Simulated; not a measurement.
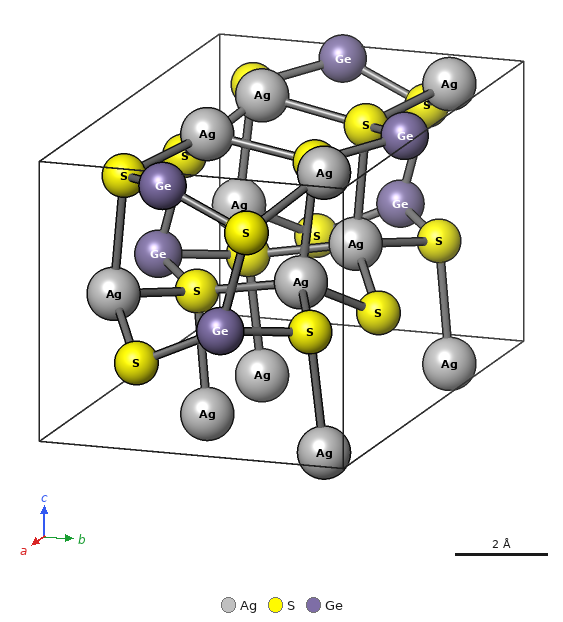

The input geometry (ball-and-stick view of the cell 2 times as large as that of the calculation, set on its symmetry axes, seen slightly off an axis). Near neighbours in the crystal (not all of them lie inside the picture): Ag has 4 S at 2.37 to 2.74 Å; S has 2 Ag at 2.37 Å and 2 Ge at 2.14 to 2.35 Å; S has 3 Ag at 2.50 to 2.74 Å and 1 Ge at 2.26 Å; Ge has 4 S at 2.14 to 2.35 Å.

# Run report: Ag$_{2}$GeS$_{3}$, molecular dynamics

System: Ag$_{2}$GeS$_{3}$ (12 atoms in the cell).
Method: DFT, PBE, plane waves, PAW, Ueff = 5 eV on Ag d, no spin polarisation.

The structure derives from an entry of the Crystallography Open Database.

## What the program printed
```
Warning: md: disabling space-group detection — thermal motion breaks the input geometry's symmetry, so no spatial operation reduces the k-mesh or symmetrises the density; time reversal is kept, so that k and −k are solved as one point where they differ and the mesh holds both, and exact exchange and, on two spinor components, a DFT+U term hold to it where the run has them: on two components no moment then forms, and a state that bears one, which a typed moment (crystal.atoms[].spin; refused beside efield: under a hybrid functional) reaches, can lie lower, under hf by electronvolts; crystal.symmetry.detect: false (a key that needs symmetry detection or time reversal refuses this as the deck is read) with time_reversal: false beside it drops time reversal too
Ag: projections on atomic orbitals take those of the free atom [Ar 3d10] 4s2 4p6 4d10 5s1, of charge +0.00 (hamiltonian.pseudopotentials.projection_atoms); the dataset's partial waves leave at most 1.2e-5 of an orbital's norm unspanned inside its sphere
S: projections on atomic orbitals take those of the free atom [Ne] 3s2 3p4, of charge +0.00 (hamiltonian.pseudopotentials.projection_atoms); the dataset's partial waves leave at most 1.6e-7 of an orbital's norm unspanned inside its sphere
Ge: projections on atomic orbitals take those of the free atom [Ar] 3d10 4s2 4p2, of charge +0.00 (hamiltonian.pseudopotentials.projection_atoms); the dataset's partial waves leave at most 1.2e-6 of an orbital's norm unspanned inside its sphere
scf.n_extra_bands = 4 over 70 filled bands (N_el = 140.0): the run solves 74 bands
Engine: dft, aarch64-unknown-linux-gnu
Pseudopotentials: kind: paw
Pseudopotential: Ag, paw, valence charge 19, recommended cutoff 420 eV (normal), Ag.paw
Pseudopotential: S, paw, valence charge 6, recommended cutoff 420 eV (normal), S.paw
Pseudopotential: Ge, paw, valence charge 14, recommended cutoff 420 eV (normal), Ge.paw
Functional definition: PBE
  parameter kappa = 0.804
  parameter beta = 0.06672455060314922
  exchange = pbe_x(kappa = kappa, mu = beta*pi^2/3)
  correlation = pbe_c(beta = beta)
Crystal: 12 atoms, lattice volume = 262.410 Å³
Basis set: ecut = 420 eV (smoothed over ±3.0 %; plane waves to 437.0 eV, density to 1747.9 eV), 5449 PW (Γ), exchange–correlation on 96×96×90 points (8 copies of the dense FFT grid, shifted against one another)
Bands: 74, of which v1, the nominal top of the filled ones, is band 70 counted from 1 (69 counted from 0)
Symmetry: 1 space group operations
k-points: 14 of 27 (time reversal used)
Non-local potential: Ag, projectors of the file, l = 0: 3, l = 1: 2, l = 2: 2, l = 3: 1
Non-local potential: S, projectors of the file, l = 0: 2, l = 1: 2, l = 2: 2
Non-local potential: Ge, projectors of the file, l = 0: 2, l = 1: 2, l = 2: 3, l = 3: 1
PAW form: soft (Blöchl's): semilocal exchange-correlation on the pseudo side does not see the compensation charge
PAW one-centre angular grid: Ag, 590 points (default); XC on 64 Gauss nodes
PAW one-centre angular grid: S, 110 points (default); XC on 64 Gauss nodes
PAW one-centre angular grid: Ge, 590 points (default); XC on 64 Gauss nodes
Initial density: superposition of atomic densities (chi_scale 0.1, normalization cell, long waves of neutral atoms under a Hubbard term (reshape's long-wave potential 0.03 eV rms, cloud 2.50 Å wide))
Initial wavefunctions: pseudopotential atomic-orbital guess
Functional: x = pbe(κ = 0.804, μ = 0.2195149727645171), c = pbe(β = 0.06672455060314922)
SCF iter   1: F=—  HF=-44364.662796 eV  |F-HF|=—  |Δ(HF+E_count)|=         —  Δρ=3.28e-2  dr2=4.43e0  ethr=3.10e-3  ⟨swp⟩=5.9  Hψ=3784  notcnv=0
preconditioner: auto → Resta (q_TF=auto, 2.457 Å⁻¹)  ε∞=5.2  [insulator: Δε(μ)=0.920 eV  Ē_g=11.645 eV  σ=0.050 eV  W_gap=1.00  n_scr=70 (ndim 8)  ℏωp=23.8 eV  f_vac=0.040  D(μ)=0.00/eV (n_scr^D=0)  ε∞_Penn≈5.2]
SCF iter   2: F=—  HF=-44363.756592 eV  |F-HF|=—  |Δ(HF+E_count)|=   9.06e-1  Δρ=1.69e-2  dr2=8.49e-1  ethr=3.10e-3  ⟨swp⟩=2.1  Hψ=1372  notcnv=0
SCF iter   3: F=—  HF=-44363.618544 eV  |F-HF|=—  |Δ(HF+E_count)|=   1.38e-1  Δρ=5.16e-3  dr2=8.71e-2  ethr=6.07e-4  ⟨swp⟩=2.4  Hψ=1379  notcnv=0
SCF iter   4: F=—  HF=-44363.618426 eV  |F-HF|=—  |Δ(HF+E_count)|=   1.18e-4  Δρ=1.53e-3  dr2=8.16e-3  ethr=6.22e-5  ⟨swp⟩=2.1  Hψ=2110  notcnv=0
SCF iter   5: F=—  HF=-44363.620456 eV  |F-HF|=—  |Δ(HF+E_count)|=   2.03e-3  Δρ=7.28e-4  dr2=1.67e-3  ethr=5.83e-6  ⟨swp⟩=2.0  Hψ=1765  notcnv=0
SCF iter   6: F=—  HF=-44363.622241 eV  |F-HF|=—  |Δ(HF+E_count)|=   1.79e-3  Δρ=2.91e-4  dr2=2.79e-4  ethr=1.19e-6  ⟨swp⟩=2.0  Hψ=1793  notcnv=0
SCF iter   7: F=—  HF=-44363.622503 eV  |F-HF|=—  |Δ(HF+E_count)|=   2.61e-4  Δρ=1.02e-4  dr2=2.91e-5  ethr=1.99e-7  ⟨swp⟩=2.0  Hψ=1793  notcnv=0
SCF iter   8: F=—  HF=-44363.622692 eV  |F-HF|=—  |Δ(HF+E_count)|=   1.90e-4  Δρ=2.78e-5  dr2=3.56e-6  ethr=2.08e-8  ⟨swp⟩=2.0  Hψ=1793  notcnv=0
SCF iter   9: F=—  HF=-44363.622699 eV  |F-HF|=—  |Δ(HF+E_count)|=   6.79e-6  Δρ=9.42e-6  dr2=3.40e-7  ethr=2.54e-9  ⟨swp⟩=2.0  Hψ=1653  notcnv=0
SCF iter  10: F=-44363.622700 eV  HF=-44363.622700 eV  |F-HF|=2.63e-8  |Δ(HF+E_count)|=   5.67e-7  Δρ=2.87e-6  dr2=3.37e-8  ethr=4.29e-11  ⟨swp⟩=4.1  Hψ=3670  notcnv=0
SCF 1 converged in 10 iterations: F = -44363.622700 eV  dr2 = 3.37e-8
  greatest PAW one-centre occupation: 1.000 electrons in one spin orbital (limit 2), on the Ag atom at site 3 (counted from 0), in its partial waves of l = 0
md step     0: t =     0.00 fs  T =  1833.3 K  F+E_penalty+E_count = -44363.62269985 eV  E_kin = 2.843720 eV  conserved = -44361.73893487 eV  P_inst = 5.9323 GPa  V = 262.4099 Å³  selection 1  (10 SCF iters)
Crystal: 12 atoms, lattice volume = 262.394 Å³
Initial density: handed on by an earlier stage of this run
Initial wavefunctions: those handed on with the density
iter 1 solved again at ethr=7.38e-6 eV; its pass at ethr=3.10e-3 eV (dr2=1.03e-2 eV) is discarded
SCF iter   1: F=—  HF=-44363.533277 eV  |F-HF|=—  |Δ(HF+E_count)|=         —  Δρ=2.46e-3  dr2=1.23e-2  ethr=7.38e-6  ⟨swp⟩=2.2  Hψ=5591  notcnv=0
preconditioner: auto → Resta (q_TF=auto, 2.457 Å⁻¹)  ε∞=9.0  [insulator: Δε(μ)=0.343 eV  Ē_g=7.598 eV  σ=0.050 eV  W_gap=0.94  n_scr=70 (ndim 8)  ℏωp=21.5 eV  f_vac=0.074  D(μ)=0.09/eV (n_scr^D=0)  ε∞_Penn≈9.0]
SCF iter   2: F=—  HF=-44363.531245 eV  |F-HF|=—  |Δ(HF+E_count)|=   2.03e-3  Δρ=1.28e-3  dr2=3.07e-3  ethr=7.38e-6  ⟨swp⟩=2.4  Hψ=1716  notcnv=0
SCF iter   3: F=—  HF=-44363.530838 eV  |F-HF|=—  |Δ(HF+E_count)|=   4.06e-4  Δρ=3.07e-4  dr2=2.40e-4  ethr=2.19e-6  ⟨swp⟩=2.1  Hψ=1589  notcnv=0
SCF iter   4: F=—  HF=-44363.530827 eV  |F-HF|=—  |Δ(HF+E_count)|=   1.08e-5  Δρ=9.14e-5  dr2=3.13e-5  ethr=1.71e-7  ⟨swp⟩=2.0  Hψ=1924  notcnv=0
SCF iter   5: F=—  HF=-44363.530981 eV  |F-HF|=—  |Δ(HF+E_count)|=   1.54e-4  Δρ=2.58e-5  dr2=2.76e-6  ethr=2.23e-8  ⟨swp⟩=2.0  Hψ=1792  notcnv=0
SCF iter   6: F=—  HF=-44363.530983 eV  |F-HF|=—  |Δ(HF+E_count)|=   1.81e-6  Δρ=1.31e-5  dr2=6.11e-7  ethr=1.97e-9  ⟨swp⟩=2.0  Hψ=1792  notcnv=0
SCF iter   7: F=—  HF=-44363.530983 eV  |F-HF|=—  |Δ(HF+E_count)|=   1.28e-7  Δρ=4.67e-6  dr2=8.81e-8  ethr=4.37e-10  ⟨swp⟩=2.0  Hψ=1792  notcnv=0
SCF iter   8: F=-44363.530983 eV  HF=-44363.530983 eV  |F-HF|=1.01e-8  |Δ(HF+E_count)|=   7.53e-8  Δρ=1.86e-6  dr2=1.76e-8  ethr=4.29e-11  ⟨swp⟩=4.0  Hψ=3655  notcnv=0
SCF 2 converged in 8 iterations: F = -44363.530983 eV  dr2 = 1.76e-8
  greatest PAW one-centre occupation: 1.000 electrons in one spin orbital (limit 2), on the Ag atom at site 1 (counted from 0), in its partial waves of l = 0
md step     1: t =     3.00 fs  T =  1951.7 K  F+E_penalty+E_count = -44363.53098263 eV  E_kin = 3.027298 eV  conserved = -44361.73594237 eV  P_inst = 5.7457 GPa  V = 262.3943 Å³  selection 1  (8 SCF iters)
[... from here on the SCF iterations and repeated set-up lines of each step are left out, up to the last step ...]
SCF 3 converged in 8 iterations: F = -44363.407469 eV  dr2 = 2.28e-8
md step     2: t =     6.00 fs  T =  2004.9 K  F+E_penalty+E_count = -44363.40746876 eV  E_kin = 3.109912 eV  conserved = -44361.73607708 eV  P_inst = 5.7434 GPa  V = 262.4044 Å³  selection 1  (8 SCF iters)
SCF 4 converged in 8 iterations: F = -44363.279449 eV  dr2 = 2.62e-8
md step     3: t =     9.00 fs  T =  1864.7 K  F+E_penalty+E_count = -44363.27944857 eV  E_kin = 2.892352 eV  conserved = -44361.73470636 eV  P_inst = 5.7552 GPa  V = 262.5246 Å³  selection 1  (8 SCF iters)
SCF 5 converged in 8 iterations: F = -44363.153962 eV  dr2 = 2.82e-8
md step     4: t =    12.00 fs  T =  1747.8 K  F+E_penalty+E_count = -44363.15396247 eV  E_kin = 2.711073 eV  conserved = -44361.73141954 eV  P_inst = 5.8549 GPa  V = 262.7604 Å³  selection 1  (8 SCF iters)
SCF 6 converged in 6 iterations: F = -44363.082025 eV  dr2 = 5.74e-8
md step     5: t =    15.00 fs  T =  1973.0 K  F+E_penalty+E_count = -44363.08202461 eV  E_kin = 3.060322 eV  conserved = -44361.73025898 eV  P_inst = 6.1883 GPa  V = 263.0177 Å³  selection 1  (6 SCF iters)
SCF 7 converged in 6 iterations: F = -44363.100643 eV  dr2 = 2.81e-8
md step     6: t =    18.00 fs  T =  1945.6 K  F+E_penalty+E_count = -44363.10064310 eV  E_kin = 3.017810 eV  conserved = -44361.73078708 eV  P_inst = 6.3483 GPa  V = 263.2413 Å³  selection 1  (6 SCF iters)
SCF 8 converged in 6 iterations: F = -44363.201177 eV  dr2 = 2.69e-8
md step     7: t =    21.00 fs  T =  2224.4 K  F+E_penalty+E_count = -44363.20117688 eV  E_kin = 3.450359 eV  conserved = -44361.73053668 eV  P_inst = 6.6718 GPa  V = 263.4241 Å³  selection 1  (6 SCF iters)
SCF 9 converged in 6 iterations: F = -44363.377185 eV  dr2 = 5.02e-8
md step     8: t =    24.00 fs  T =  2626.1 K  F+E_penalty+E_count = -44363.37718533 eV  E_kin = 4.073370 eV  conserved = -44361.73296743 eV  P_inst = 6.9931 GPa  V = 263.5429 Å³  selection 1  (6 SCF iters)
SCF 10 converged in 6 iterations: F = -44363.582120 eV  dr2 = 3.89e-8
md step     9: t =    27.00 fs  T =  2746.9 K  F+E_penalty+E_count = -44363.58211953 eV  E_kin = 4.260734 eV  conserved = -44361.73387093 eV  P_inst = 7.0160 GPa  V = 263.7412 Å³  selection 1  (6 SCF iters)
SCF 11 converged in 8 iterations: F = -44363.801987 eV  dr2 = 4.13e-8
md step    10: t =    30.00 fs  T =  2739.8 K  F+E_penalty+E_count = -44363.80198673 eV  E_kin = 4.249759 eV  conserved = -44361.73292326 eV  P_inst = 6.8486 GPa  V = 264.1114 Å³  selection 1  (8 SCF iters)
SCF 12 converged in 6 iterations: F = -44364.010646 eV  dr2 = 5.16e-8
md step    11: t =    33.00 fs  T =  2869.2 K  F+E_penalty+E_count = -44364.01064628 eV  E_kin = 4.450428 eV  conserved = -44361.73441549 eV  P_inst = 6.7951 GPa  V = 264.5124 Å³  selection 1  (6 SCF iters)
SCF 13 converged in 6 iterations: F = -44364.189696 eV  dr2 = 4.23e-8
md step    12: t =    36.00 fs  T =  2824.7 K  F+E_penalty+E_count = -44364.18969641 eV  E_kin = 4.381373 eV  conserved = -44361.73390515 eV  P_inst = 6.6886 GPa  V = 264.9733 Å³  selection 1  (6 SCF iters)
SCF 14 converged in 6 iterations: F = -44364.351179 eV  dr2 = 3.02e-8
md step    13: t =    39.00 fs  T =  2735.1 K  F+E_penalty+E_count = -44364.35117905 eV  E_kin = 4.242482 eV  conserved = -44361.73314917 eV  P_inst = 6.5314 GPa  V = 265.5516 Å³  selection 1  (6 SCF iters)
SCF 15 converged in 6 iterations: F = -44364.515399 eV  dr2 = 3.24e-8
md step    14: t =    42.00 fs  T =  2823.7 K  F+E_penalty+E_count = -44364.51539864 eV  E_kin = 4.379852 eV  conserved = -44361.73634471 eV  P_inst = 6.4460 GPa  V = 266.1962 Å³  selection 1  (6 SCF iters)
SCF 16 converged in 7 iterations: F = -44364.667340 eV  dr2 = 1.40e-8
md step    15: t =    45.00 fs  T =  2688.8 K  F+E_penalty+E_count = -44364.66734039 eV  E_kin = 4.170639 eV  conserved = -44361.73819166 eV  P_inst = 6.1832 GPa  V = 266.9003 Å³  selection 1  (7 SCF iters)
SCF 17 converged in 6 iterations: F = -44364.755249 eV  dr2 = 4.78e-8
md step    16: t =    48.00 fs  T =  2416.3 K  F+E_penalty+E_count = -44364.75524882 eV  E_kin = 3.747931 eV  conserved = -44361.73641632 eV  P_inst = 5.8879 GPa  V = 267.6352 Å³  selection 1  (6 SCF iters)
SCF 18 converged in 6 iterations: F = -44364.773778 eV  dr2 = 3.11e-8
md step    17: t =    51.00 fs  T =  2166.4 K  F+E_penalty+E_count = -44364.77377802 eV  E_kin = 3.360348 eV  conserved = -44361.73498541 eV  P_inst = 5.7102 GPa  V = 268.3150 Å³  selection 1  (6 SCF iters)
SCF 19 converged in 6 iterations: F = -44364.764893 eV  dr2 = 4.84e-8
md step    18: t =    54.00 fs  T =  2380.0 K  F+E_penalty+E_count = -44364.76489255 eV  E_kin = 3.691638 eV  conserved = -44361.73462595 eV  P_inst = 5.8399 GPa  V = 268.9234 Å³  selection 1  (6 SCF iters)
SCF 20 converged in 6 iterations: F = -44364.756078 eV  dr2 = 5.53e-8
md step    19: t =    57.00 fs  T =  2207.0 K  F+E_penalty+E_count = -44364.75607793 eV  E_kin = 3.423327 eV  conserved = -44361.73243847 eV  P_inst = 5.5869 GPa  V = 269.6157 Å³  selection 1  (6 SCF iters)
Crystal: 12 atoms, lattice volume = 270.358 Å³
Basis set: ecut = 420 eV (smoothed over ±3.0 %; plane waves to 437.0 eV, density to 1747.9 eV), 5581 PW (Γ), exchange–correlation on 96×96×90 points (8 copies of the dense FFT grid, shifted against one another)
iter 1 solved again at ethr=8.93e-6 eV; its pass at ethr=3.10e-3 eV (dr2=1.25e-2 eV) is discarded
SCF iter   1: F=—  HF=-44364.744338 eV  |F-HF|=—  |Δ(HF+E_count)|=         —  Δρ=2.38e-3  dr2=1.29e-2  ethr=8.93e-6  ⟨swp⟩=2.7  Hψ=5573  notcnv=0
preconditioner: auto → Resta (q_TF=auto, 2.445 Å⁻¹)  ε∞=8.2  [insulator: Δε(μ)=1.205 eV  Ē_g=7.913 eV  σ=0.050 eV  W_gap=1.00  n_scr=70 (ndim 8)  ℏωp=21.2 eV  f_vac=0.072  D(μ)=0.00/eV (n_scr^D=0)  ε∞_Penn≈8.2]
SCF iter   2: F=—  HF=-44364.742243 eV  |F-HF|=—  |Δ(HF+E_count)|=   2.09e-3  Δρ=1.29e-3  dr2=3.71e-3  ethr=8.93e-6  ⟨swp⟩=2.0  Hψ=1155  notcnv=0
SCF iter   3: F=—  HF=-44364.741562 eV  |F-HF|=—  |Δ(HF+E_count)|=   6.81e-4  Δρ=2.63e-4  dr2=2.73e-4  ethr=2.65e-6  ⟨swp⟩=2.1  Hψ=1597  notcnv=0
SCF iter   4: F=—  HF=-44364.741526 eV  |F-HF|=—  |Δ(HF+E_count)|=   3.64e-5  Δρ=1.03e-4  dr2=4.69e-5  ethr=1.95e-7  ⟨swp⟩=2.0  Hψ=1960  notcnv=0
SCF iter   5: F=—  HF=-44364.741642 eV  |F-HF|=—  |Δ(HF+E_count)|=   1.16e-4  Δρ=4.27e-5  dr2=7.85e-6  ethr=3.35e-8  ⟨swp⟩=2.0  Hψ=1788  notcnv=0
SCF iter   6: F=—  HF=-44364.741644 eV  |F-HF|=—  |Δ(HF+E_count)|=   2.06e-6  Δρ=1.98e-5  dr2=1.48e-6  ethr=5.60e-9  ⟨swp⟩=2.0  Hψ=1792  notcnv=0
SCF iter   7: F=—  HF=-44364.741645 eV  |F-HF|=—  |Δ(HF+E_count)|=   5.60e-7  Δρ=7.15e-6  dr2=2.08e-7  ethr=1.06e-9  ⟨swp⟩=2.0  Hψ=1792  notcnv=0
SCF iter   8: F=-44364.741645 eV  HF=-44364.741645 eV  |F-HF|=2.72e-8  |Δ(HF+E_count)|=   1.61e-7  Δρ=2.61e-6  dr2=3.29e-8  ethr=4.29e-11  ⟨swp⟩=4.0  Hψ=3668  notcnv=0
SCF 21 converged in 8 iterations: F = -44364.741645 eV  dr2 = 3.29e-8
md step    20: t =    60.00 fs  T =  2007.2 K  F+E_penalty+E_count = -44364.74164474 eV  E_kin = 3.113348 eV  conserved = -44361.73296970 eV  P_inst = 5.1918 GPa  V = 270.3581 Å³  selection 1  (8 SCF iters)
Basis set: ecut = 420 eV, 5293 PW (Γ), exchange–correlation on 96×96×90 points (8 copies of the dense FFT grid, shifted against one another)
Initial wavefunctions: pseudopotential atomic-orbital guess (no wavefunctions were taken with the density)
iter 1 solved again at ethr=2.78e-7 eV; its pass at ethr=3.10e-3 eV (dr2=3.90e-4 eV) is discarded
SCF iter   1: F=—  HF=-44364.741709 eV  |F-HF|=—  |Δ(HF+E_count)|=         —  Δρ=3.26e-6  dr2=3.63e-8  ethr=2.78e-7  ⟨swp⟩=3.0  Hψ=6813  notcnv=0
eigensolver tolerance schedule: the retry pair's looser diagonalisation over-reported the residual by 10748.59 of it (diagonalisation noise at 27.97 of the residual, at the tolerance the schedule requests for it); recorded, not acted on — ethr = c·dr2/N_el stays at c = 1.0e-1
preconditioner: auto → Resta (q_TF=auto, 2.445 Å⁻¹)  ε∞=8.2  [insulator: Δε(μ)=1.209 eV  Ē_g=7.913 eV  σ=0.050 eV  W_gap=1.00  n_scr=70 (ndim 8)  ℏωp=21.2 eV  f_vac=0.072  D(μ)=0.00/eV (n_scr^D=0)  ε∞_Penn≈8.2]
SCF iter   2: F=—  HF=-44364.741628 eV  |F-HF|=—  |Δ(HF+E_count)|=   8.14e-5  Δρ=2.07e-6  dr2=1.86e-8  ethr=2.59e-11  ⟨swp⟩=5.0  Hψ=4188  notcnv=0
SCF iter   3: F=-44364.741628 eV  HF=-44364.741628 eV  |F-HF|=2.38e-9  |Δ(HF+E_count)|=   1.98e-8  Δρ=9.76e-7  dr2=5.37e-9  ethr=1.33e-11  ⟨swp⟩=2.0  Hψ=2828  notcnv=0
SCF 22 converged in 3 iterations: F = -44364.741628 eV  dr2 = 5.37e-9
SCF converged after 3 iterations
Free energy (F): -44364.741628 eV
Harris-Foulkes:  -44364.741628 eV  (|F-HF|=2.38e-9)
Internal energy: -44364.741627 eV  (E = F + TS)
E sigma→0 (E₀):  -44364.741627 eV
Entropy (-TS):   -0.000001 eV (-0.000 meV/atom)
Fermi energy:    7.455840 eV
--- Per-component energies (eV) ---
  E_band       = -1979.501061
  E_kinetic    = 2979.764047
  E_local      = -19450.955751  (includes V_loc(G=0)·N_el)
  E_nonlocal   = 1344.400350
  E_hartree    = 8577.416994
  E_xc         = -1467.941289
  E_vxc        = -1586.057900  (∫ρ·V_xc dr)
  E_hubbard    = 0.705643  (on-site DFT+U / exact-exchange correction)
  E_vhub       = -97.876427  (the Hubbard potential's part of the band-sum identity)
  E_paw        = -23264.039726  (= ΣΔE_a)
  E_vpaw       = -2323.609427  (= ΣTr[D̂ρ^β])
  E_aug_tail   = 0.001889  (compensation charges beyond the density's cutoff)
  E_ewald      = -13084.093784
  E_smearing   = -0.000001  (= −TS)
  E_closure    = -0.000000  (closes the sum)
  Σ components = -44364.741628   (vs F -44364.741628, Δ=0.00e0)
--- Forces (eV/Å), atoms counted from 1 ---
  atom   1  Ag    -0.52388072     0.18156413     0.21459206
  atom   2  Ag    -0.05521984    -0.60828479    -1.04215339
  atom   3  Ag     0.19767928     0.25036383     0.46455072
  atom   4  Ag    -0.11710275    -0.70603570    -0.64369155
  atom   5  S     -0.10187581    -1.83466130    -0.18115347
  atom   6  S      0.18899754     0.91615352    -0.25348014
  atom   7  S      2.24170515     2.21620580    -0.91122947
  atom   8  S     -1.03608296    -1.39017455     0.40206805
  atom   9  S      0.60831935     0.75242051    -0.52595516
  atom  10  S     -0.23689855    -0.92314456     0.59752555
  atom  11  Ge     0.89087750     1.35441274     0.45635863
  atom  12  Ge    -2.05651447    -0.20883261     1.42255750
  max |Σ_I F_I| component: 1.30e-5 eV/Å
--- Stress (GPa, compression-positive) ---
        6.857578       1.522640      -0.240720
        1.522640       2.626247       1.542006
       -0.240720       1.542006       2.401347
  P = ⅓ Tr σ = 3.9617 GPa (39.617 kbar)
Occupation matrices written to [file]
--- MD trajectory: 20 steps, t = 0.0 → 60.0 fs ---
  final state: T = 2007.2 K   F+E_penalty+E_count = -44364.74164474 eV   E_kin = 3.113348 eV
  conserved energy: peak-to-peak 8.676e-3 eV (7.230e-4 eV/atom) over 60.0 fs
  cell: V = 270.3581 Å³ at the end; means of 21 rows, the approach among them: V = 265.0740 Å³, P_inst = 6.1885 GPa
  mean static stress (GPa): xx 5.6806  yy 2.5519  zz 5.9791  yz 1.0042  xz -0.5602  xy -0.2506
  the result is of one more SCF, on plane waves selected at the last cell: its energy does not rank with the rows'
```

The run was set up as follows.

## Input file
```yaml
crystal:
  lattice:
    - [5.877989, 3.528987, 0.0]
    - [5.877989, -3.528987, 0.0]
    - [0.0, 0.0, -6.325157]
  atoms:
    - { symbol: Ag, position: [0.998, 0.306, 0.027] }
    - { symbol: Ag, position: [0.002, 0.694, 0.527] }
    - { symbol: Ag, position: [0.694, 0.002, 0.027] }
    - { symbol: Ag, position: [0.306, 0.998, 0.527] }
    - { symbol: S, position: [0.319, 0.681, 0.689] }
    - { symbol: S, position: [0.681, 0.319, 0.189] }
    - { symbol: S, position: [0.948, 0.336, 0.596] }
    - { symbol: S, position: [0.052, 0.664, 0.096] }
    - { symbol: S, position: [0.664, 0.052, 0.596] }
    - { symbol: S, position: [0.336, 0.948, 0.096] }
    - { symbol: Ge, position: [0.405, 0.595, 0.048] }
    - { symbol: Ge, position: [0.595, 0.405, 0.548] }
kpoints:
  mp_grid: { grid: [3, 3, 3] }
magnetization:
  spin_polarized: false
scf:
  occupations: { method: fermi_dirac, width: 0.05 }
  n_extra_bands: 4
hamiltonian:
  pseudopotentials: { kind: paw }
  xc: pbe
  hubbard: { sites: [{ species: Ag, l: d, u_eff: 5.0 }], double_counting: fll }
basis:
  ecutwfc: 420
md:
  timestep: 3.0
  n_steps: 20
  ensemble: npt_langevin
  temperature: 2000.0
  initial_velocities: maxwell_boltzmann
  seed: 224311
  pressure: 0.0
```

Launch command:
```bash
dft run input.yaml --threads 2 --pin off --max-ram 2560MiB --backend cpu --events-out ev --progress --plain --runs-dir out
```

## Key numbers

- outcome: finished
- mean temperature over the second half: 2533 K
- trajectory: 20 steps, 60 fs
- ensemble: npt_langevin
- temperature in the input: 2000.0 K
- time step: 3.0 fs
- space group of the start (tolerance 0.01 Å): Cmc2₁ (36)
- electrons treated: 140
- potential energy (free energy of the electrons) (last step): −44364.7416 eV
- Fermi energy (last step): 7.456 eV
- pressure (without the kinetic term) (last step): 3.96 GPa
- largest force (length of the vector) (last step): 3.281 eV/Å
- hardware: 2 threads of Arm Neoverse V1, 24 GiB of memory available, shared host
- wall time: 6.7 min (CPU time 13 min)
- peak memory: 1.1 GiB

Settings chosen away from the usual ones: hamiltonian.hubbard set to {"sites": [{"species": "Ag", "l": "d", "u_eff": 5.0}], "double_counting": "fll"}; scf.n_extra_bands set to 4. So short a trajectory is not equilibrated. The logged temperature at the start can lie below the typed one, since it is counted over all degrees of freedom.
